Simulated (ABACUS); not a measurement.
System: cubic perovskite-type NaMgF3, space group Pm-3m (No. 221), 5 atoms in the cell. The cell is scaled uniformly. ABACUS 3.10.1; PBE, PseudoDojo NC SR 0.4.1 PBE standard, no spin polarisation, no spin-orbit coupling, 7×7×7 k mesh, 1211 eV cutoff.

At 0.1 GPa the direct gap is 6.41 eV (Γ).

### How does this gap move from −3.5 GPa to 5.0 GPa?

Γ rises by 0.60 eV. A straight line through the points has a slope of +71 at Γ (meV per GPa).

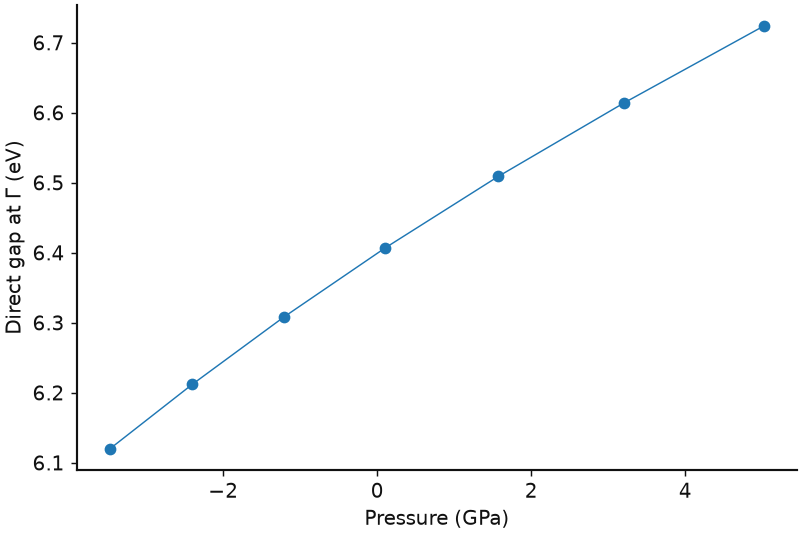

Direct gap at Γ.

```csv
pressure,Γ (eV),volume (Å³/atom)
−3.5 GPa,6.12,13.07
−2.4 GPa,6.21,12.83
−1.2 GPa,6.31,12.58
0.1 GPa,6.41,12.33
1.6 GPa,6.51,12.09
3.2 GPa,6.61,11.84
5.0 GPa,6.72,11.59
```

The smallest gap over all k points computed is 5.72, 5.81, 5.90, 6.00, 6.09, 6.19 and 6.30 eV in turn; it lies up to 0.43 eV under the lowest value plotted. LDA, GGA and most meta-GGA functionals understate gaps. NaMgF3 is cubic only at high temperature; at room temperature it is distorted. A mesh with an odd division misses points of the zone boundary, where a smaller gap can lie.

Wall time of the runs with 5 atoms in the input: PBE equation of state (6 runs), 5.2 to 5.6 s each on 4 MPI ranks of AMD EPYC 9R45 (Zen 5); PBE single point, 6.8 s on 4 MPI ranks of Intel Xeon 6975P-C (Granite Rapids). Launch command: `OMP_NUM_THREADS=1 mpirun -np 4 abacus > log`. This isn't a like-for-like benchmark. The hosts were shared, so the times are rough.
